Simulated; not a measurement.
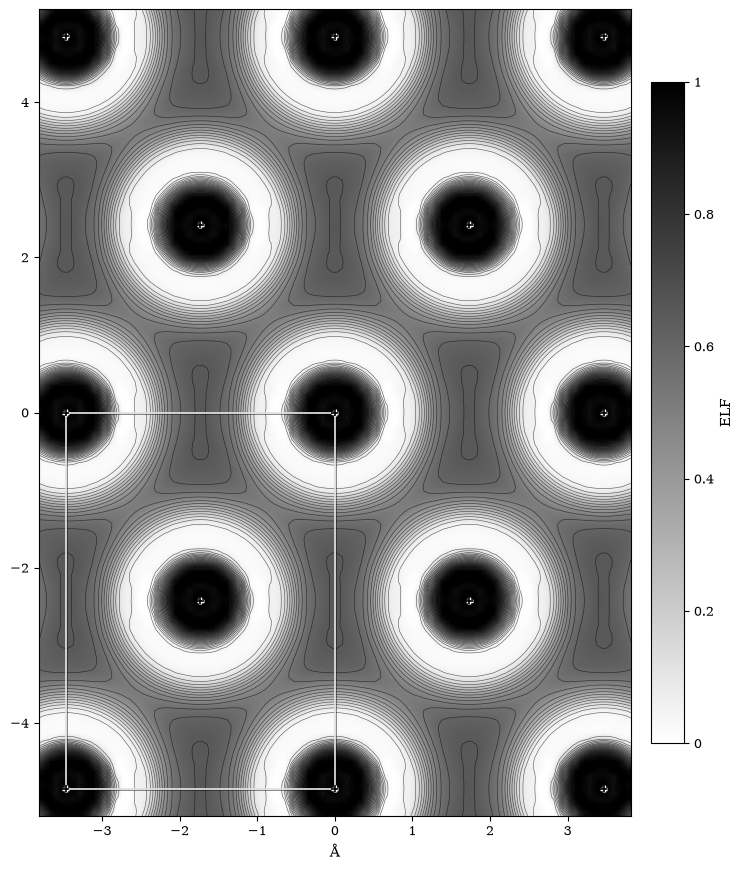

The ELF on a plane through atoms (crosses mark nuclei in the plane).

Theory: DFT PBEsol, scalar-relativistic, plane waves, PAW.

Candidates:
A. Ti$_{2}$Co, a = 6.89 Å, b = 6.89 Å, c = 6.89 Å, α = 90.00°, β = 90.00°, γ = 90.00°. Space group Fd-3m; computed pressure about 5 GPa in this cell; spin-polarised.
B. SiGe, a = 3.90 Å, b = 3.90 Å, c = 6.45 Å, α = 90.00°, β = 90.00°, γ = 120.00°. Space group P6₃mc; a cell that goes back to a database of computed crystals (as listed there, or changed since), not necessarily the ambient phase.
C. Li, a = 3.47 Å, b = 3.47 Å, c = 3.39 Å, α = 90.00°, β = 90.00°, γ = 90.00°. Space group I4/mmm; changed on purpose from its base cell (biaxial strain in the a-b plane, c and atoms relaxed: +1.0 %).

### Which candidate gave the map?

Candidate C: Li on the (011̄) plane of the conventional cell, which holds Li. Li–Li (2.98 Å): the ELF reaches about 0.50 near the midpoint.

Timing: 3 timed runs behind this (inputs of 2 to 6 atoms) took 12 s to 1.8 min of wall time each, on 1 to 2 threads of various Arm Neoverse and Intel Xeon processors. The hosts were shared with other jobs. The program was a development build.
